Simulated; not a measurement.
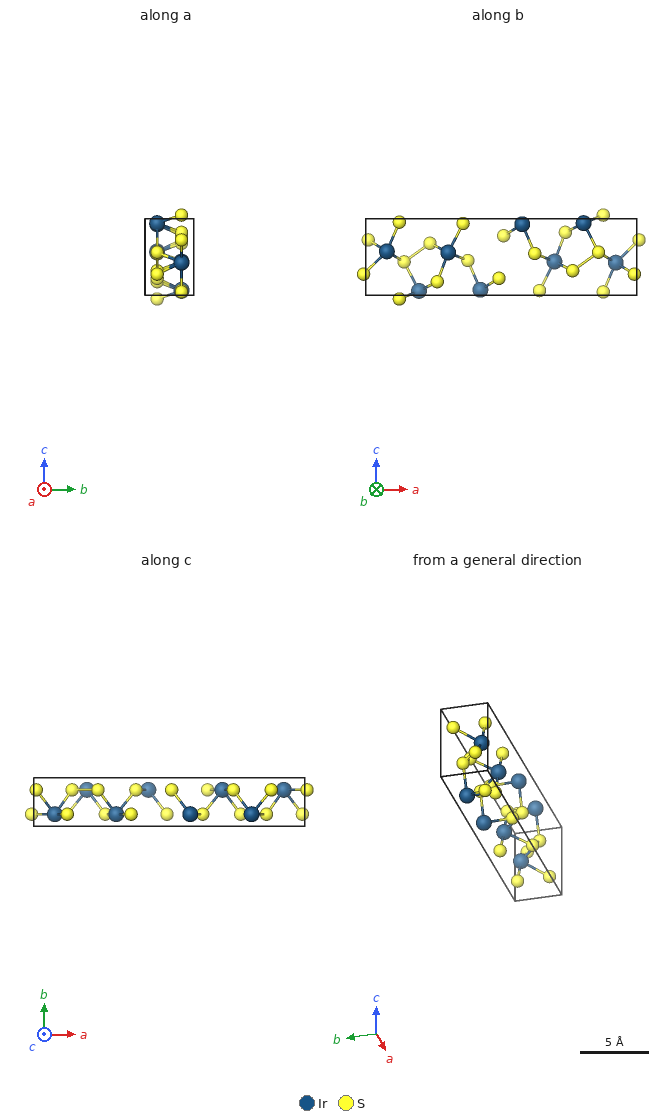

A ball-and-stick rendering, viewed along the a axis, along the b axis, along the c axis and from a general direction. The wireframe shows the conventional unit cell.

Cell dimensions are a = 19.963 Å, b = 3.586 Å, c = 5.663 Å, α = 90.00°, β = 90.00°, γ = 90.00°.

Q: Which compound is drawn?

A: IrS₂. The cell holds 8 Ir, 16 S, counting shared atoms by their share.

Q: In how many dimensions do the bonds extend?

A: The bonds build a three-dimensional framework.

The model was built from a structure listed in the Materials Project. Earlier steps of the study may have refined or changed the cell and positions. It went into a calculation with the program.

The PBE single point behind this (24 atoms in its input) took 58 s of wall time on 4 threads of Arm Neoverse V2, with a peak memory of 2 GiB. The host was shared with other jobs. The program was a development build.
